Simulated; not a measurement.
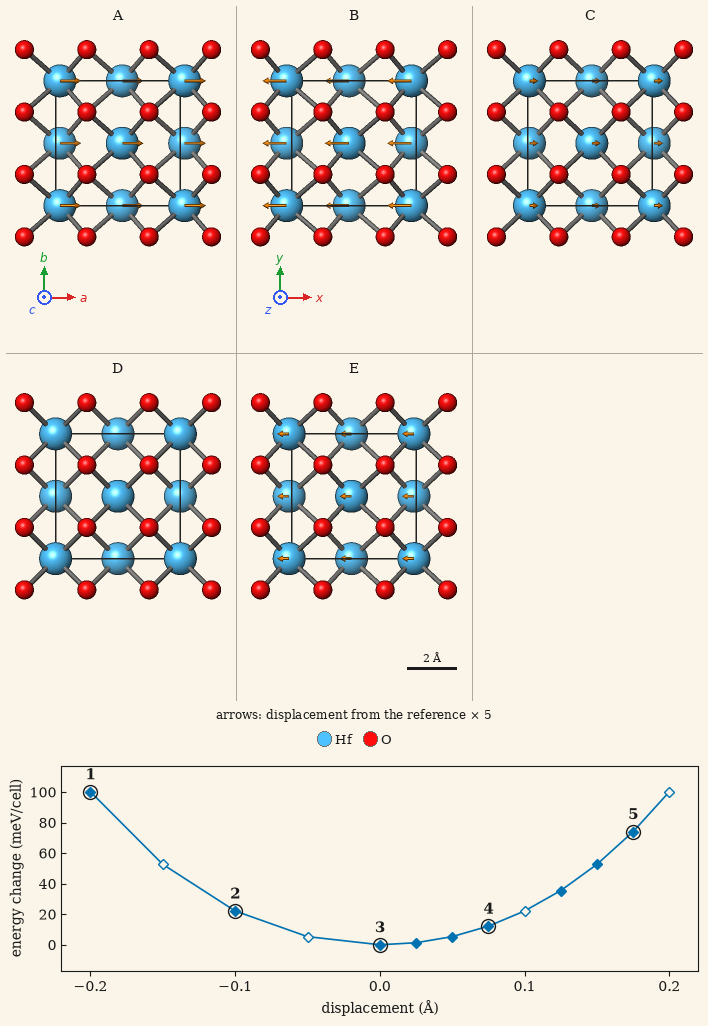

A scan of crystalline HfO₂ (Fm-3m): the whole Hf sublattice is shifted rigidly, along Cartesian [1 0 0], all else fixed. The frames are shuffled; the numbered points of the plot belong to them. Hollow markers are points alike by symmetry, not computed again. The picture is a ball-and-stick view of the conventional cell (4 times the calculation's cell), seen along the c axis. Orange arrows: displacements from the reference. Lengths and directions refer to the drawn axes.

The calculation used an electronic-structure code, DFT PBE, scalar-relativistic, plane waves, PAW. Set-up: plane-wave cutoff 420 eV; k-point mesh 8 × 8 × 8; occupations gaussian; smearing width 0.05 eV; no spin polarisation. Energies (free energies at the smearing named) are counted from the cell as listed in its source, which wasn't relaxed.

**Match the frames to the points.**

Point 1 is frame B (the displacement −0.20 Å, 100.2 meV/cell); 2 is frame E (the displacement −0.10 Å, 22.1 meV/cell); 3 is frame D (the displacement 0.00 Å, 0.0 meV/cell); 4 is frame C (the displacement 0.075 Å, 12.2 meV/cell); 5 is frame A (the displacement 0.175 Å, 74.1 meV/cell). Of the computed points the lowest is at the displacement 0.00 Å, 0.0 meV/cell. The end points stand at 100.2 meV/cell (−0.20 Å) and 100.2 meV/cell (0.20 Å). A fit over the points gives a curvature at zero of about 4.3 eV/Å² per cell. The well is symmetric. At the highest point the shortest interatomic distance is 2.11 Å, against 2.21 Å in the reference. The distortion takes the space group from Fm-3m to I4mm.

Timing: 9 of the runs behind this (PBE single point; inputs of 3 atoms) took 1.4 to 12 s of wall time each (median 7.5 s), on one thread of Intel Xeon Platinum 8259CL (Skylake/Cascade Lake) or Intel Xeon at 2.5 GHz (Skylake/Cascade Lake). Launch command: `dft run input.yaml --threads 1 --pin off --max-ram 2560MiB --backend cpu --events-out ev --progress --plain --runs-dir out`. The hosts were shared with other jobs. The program was a development build.
